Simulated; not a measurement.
The coordinates of a crystal:

```
Ti O
1.0
     4.96301    0.00000    0.00000
     0.00000    3.15349    0.00000
    -0.30903    0.00000    8.12658
Ti O
6 3
Direct
  0.73677 0.50000 0.08577
  0.25343 0.50000 0.57259
  0.26323 0.50000 0.91423
  0.74657 0.50000 0.42741
  0.74832 0.00000 0.75792
  0.25168 0.00000 0.24208
  0.70759 0.00000 0.25853
  0.29241 0.00000 0.74147
  0.00000 0.00000 0.00000
```

Question: Describe what this structure looks like.

Answer: Chemical formula Ti2O. It is primitive monoclinic, space group P2/m (No. 10). One cell contains 6 Ti, 3 O, 9 atoms in all. The numbers of neighbours within bonding distance are Ti 2 to 6 (mean 4.3) and O 5 to 6 (mean 5.3). Some metal-metal contacts may not be counted.

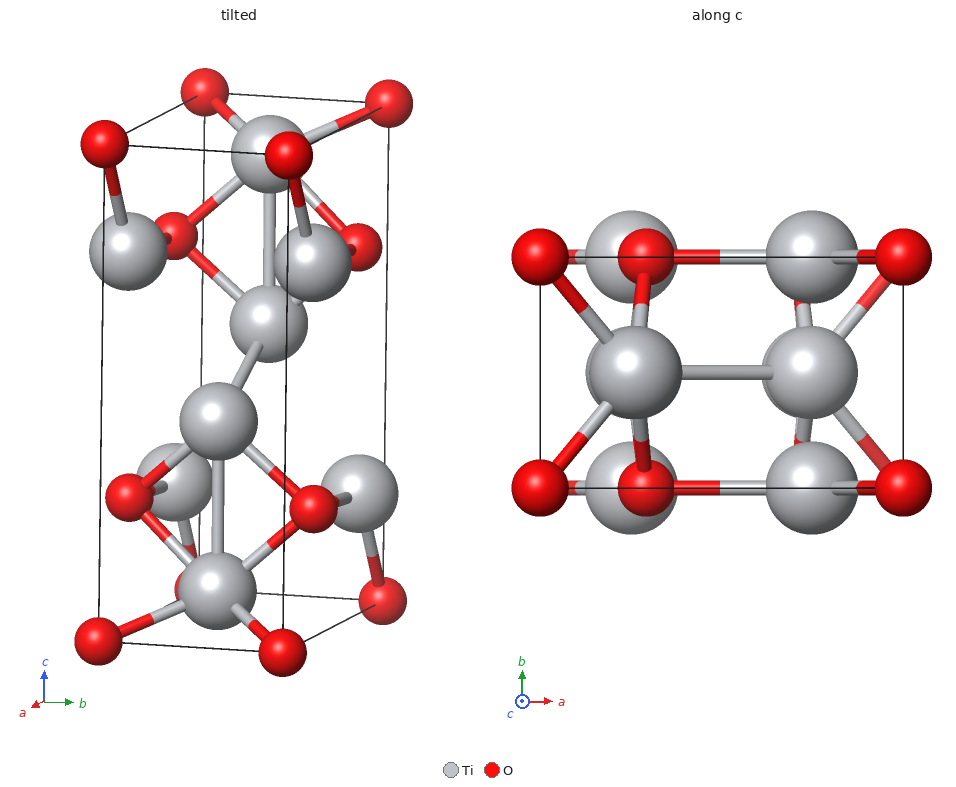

The structure above is drawn in ball-and-stick style and viewed slightly off an axis and along the c axis. One conventional unit cell is framed, with atoms on its boundary repeated.

It derives from a structure listed in the Materials Project. The cell was then strained or its atoms displaced on purpose. A calculation with the program used it as input.

At this level of theory the run's own cell isn't at rest (stretched, at -21 GPa and forces up to 0.8 eV/Å), so its distances can differ from those at equilibrium, the more so the softer the solid.

Run time: the PBEsol single point behind this (9 atoms in its input) needed 30 s (wall time) on 2 threads of Intel Xeon 6975P-C (Granite Rapids), with a peak memory of 1.3 GiB. The command was `dft run input.yaml --threads 2 --pin off --max-ram 5120MiB --backend cpu --events-out ev --progress --plain --runs-dir out`. The host was shared, and the program was a development build.
